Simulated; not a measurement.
Input

```
crystal:
  lattice:
    - [3.75, 0.0, 0.0]
    - [-1.875, 3.2475952642, 0.0]
    - [0.0, 0.0, 6.07]
  atoms:
    - { symbol: La, position: [0.3333333333, 0.6666666667, 0.25] }
    - { symbol: La, position: [0.6666666667, 0.3333333333, 0.75] }
basis:
  ecutwfc: 500
  fft_grid_basis: typed
kpoints:
  mp_grid: { grid: [12, 12, 6] }
hamiltonian:
  xc: r2scan
scf:
  occupations: { method: gaussian, width: 0.05 }
  n_extra_bands: 6
output:
  forces: true
  stress: false
  eigenvalues: true
  bader: false
  write_density: false
  volumetric_format: npy
  band_densities:
    - { e_range: [-0.25, 0.25] }
    - { e_range: [-1.2, 0.0] }
    - { e_range: [-3.31, -2.19] }
    - { e_range: [-2.19, -1.1] }
    - { e_range: [-18.02, -16.47] }
  dos:
    e_range: [-30, 8]
    de: 0.02
    method: { smearing: { sigma: 0.03, scheme: gaussian } }
    projected: { site_lists: { La: [La] } }
checkpoint:
  read: start.run
  write: ck
  compress: false
  write_wavefunctions: false
  write_every: 100000
```

Launched as:

```sh
dft run input.yaml --threads 1 --pin off --max-ram 2560MiB --backend cpu --events-out ev --progress --plain --runs-dir out
```

The picture shows the conventional cell (a = 3.75 Å, b = 3.75 Å, c = 6.07 Å, α = 90.00°, β = 90.00°, γ = 120.00°).

Space group P6_3/mmc.

Computed with DFT r2SCAN, scalar-relativistic, plane waves, PAW.

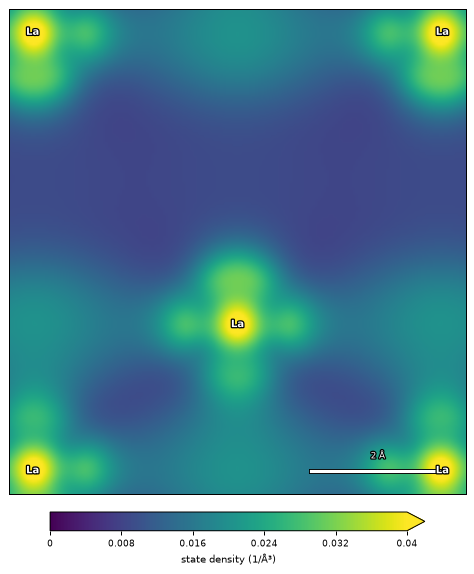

La. Density of the Kohn–Sham states from −0.25 to +0.25 eV about the Fermi level (the states at the Fermi level), scaled to one electron a cell: a map on the (110) plane of the conventional cell.

The plotted fields are those of the smooth pseudo-waves, so they aren't physical inside the PAW spheres.

**What is the character of these states?**

Löwdin projections on the PAW files' atomic orbitals give La 5d (80 %) and La 4f (10 %) (semilocal functionals place f levels too near the Fermi level).

Of two timed runs behind this (inputs of 2 atoms), the shorter needed 23 s of wall time and the longer 41 s, on one thread of Arm Neoverse N1. The hosts were shared, so the times are rough. The program was a development build.
